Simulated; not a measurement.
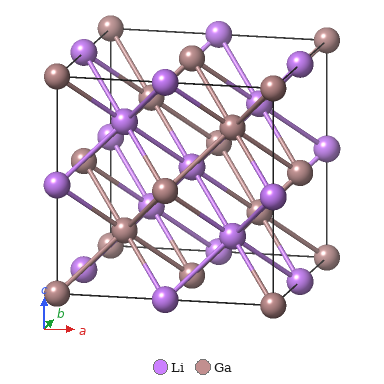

System: LiGa, space group Fd-3m (No. 227). The picture shows the conventional cell.

Input file:
```
crystal:
  lattice:
    - [0.0, 3.0275137251, 3.0275137251]
    - [3.0275137251, 0.0, 3.0275137251]
    - [3.0275137251, 3.0275137251, 0.0]
  atoms:
    - { symbol: Li, position: [0.0, 0.0, 0.0] }
    - { symbol: Li, position: [0.25, 0.25, 0.25] }
    - { symbol: Ga, position: [0.5, 0.5, 0.5] }
    - { symbol: Ga, position: [0.75, 0.75, 0.75] }
basis:
  ecutwfc: 420
kpoints:
  mp_grid: { grid: [12, 12, 12] }
hamiltonian:
  xc: lda
scf:
  occupations: { method: fermi_dirac, width: 0.15 }
output:
  eigenvalues: true
phonons:
  method: dfpt
  eigenvectors: true
```

Launched with:
```bash
dft run input.yaml --threads 1 --pin off --max-ram 3072MiB --backend cpu --events-out ev --progress --plain --runs-dir out
```

Calculation: harmonic phonon frequencies at the zone centre with atoms at rest in the given cell, without the long-range term of polar modes, the three translations left out, imaginary frequencies are negative; plane waves with PAW datasets, Γ-centred k mesh. Level: LDA, no spin polarisation.

wave cutoff 420 eV; k mesh 12×12×12; occupations Fermi–Dirac; smearing width 0.15 eV; pressure 0 GPa; phonon method linear response.

What does the calculation give for the zone-centre optical phonon frequencies (the three acoustic modes are left out)?

No frequency is imaginary, so the structure is stable to these displacements (zone-boundary modes weren't tested here). The highest mode lies at 374.1 cm⁻¹. The optical modes lie at 182.4 (×3), 259.2 (×3), 374.1 (×3) cm⁻¹.

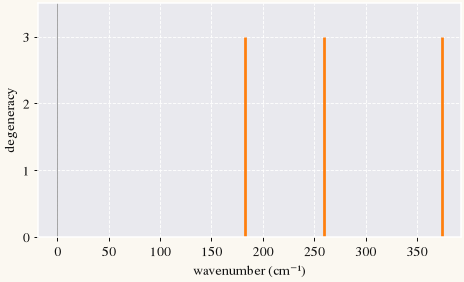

Keep in mind: metal sensitive to the k mesh.

A run of the LDA phonon calculation behind this took 55 s (wall time) on one thread of Arm Neoverse V2, with a peak memory of 0.89 GiB. The host was shared, so the time is rough. The program was a development build.
